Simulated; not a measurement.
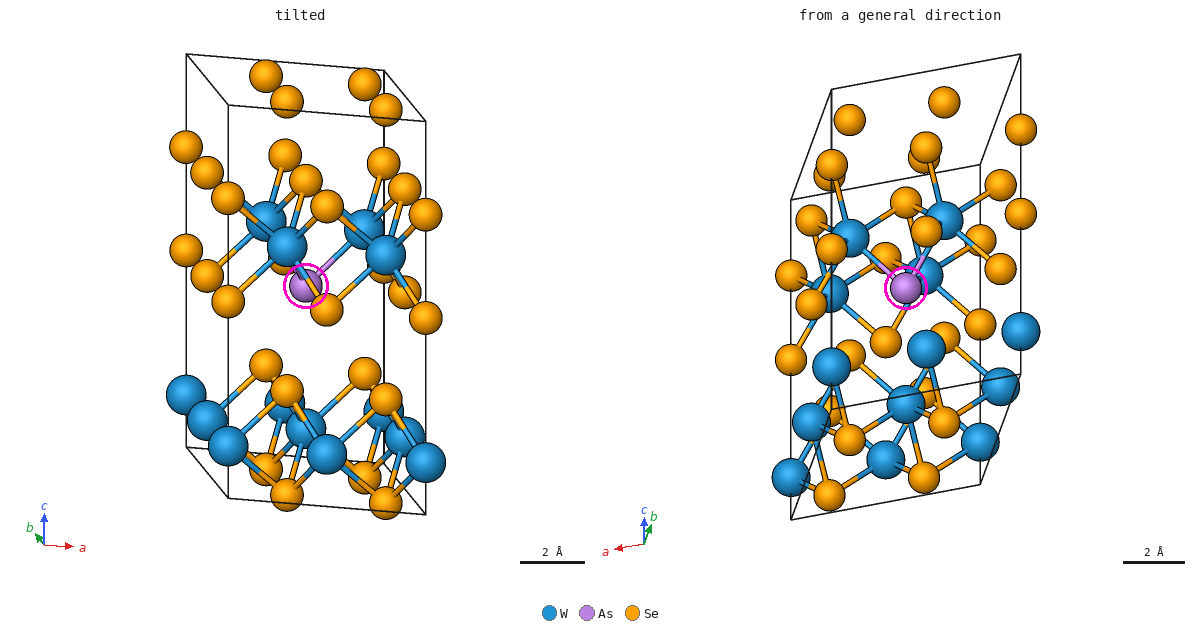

We look at a ball-and-stick model of the crystal slightly off an axis and from a general direction. The supercell is drawn as a box. The host is WSe₂, in a cell of 24 sites, and the cell carries a charge of -1. A ring marks the defect's site.

Question: What imperfection does the supercell contain?

Answer: Arsenic on a selenium site (a substitutional impurity). It is bonded to three W in a trigonal pyramidal arrangement at about 2.6 Å. Some metal-metal contacts may not be counted.

The atoms were relaxed in the host's cell with the program, DFT PBE+D3(BJ), scalar-relativistic, plane waves, PAW.

Cost: the PBE+D3(BJ) relaxation behind this took 77 s (wall time) on 4 threads of Intel Xeon 6975P-C (Granite Rapids). Shared machine; development build.
